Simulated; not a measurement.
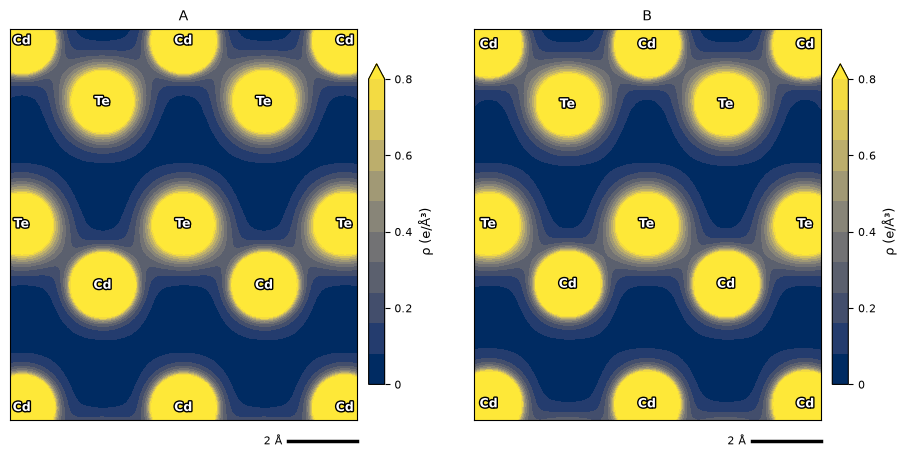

CdTe. The valence charge density (pseudo) of two cells that differ in size, on the (010) plane of each (indices in the axes of the calculation cell), at one length scale and on one colour scale: A has 33.1 Å³ an atom and B 31.1.

The calculation used an electronic-structure code, DFT, PBE, PAW with the program's default frozen-core files, scalar-relativistic.

The density is the valence pseudo-density of a PAW calculation; it isn't the true density close to the nuclei.

What changes from the larger cell to the smaller?

From the larger cell to the smaller, Cd–Te goes from 2.91 to 2.85 Å, and the density at its midpoint from 0.3 to 0.32 e/Å³; the pressure goes from −0.9 to 1.5 GPa.

Run times: of two timed runs behind this, the shorter took 14 s of wall time and the longer 15 s, on 2 threads of Intel Xeon 6975P-C (Granite Rapids). Shared hosts; development build.
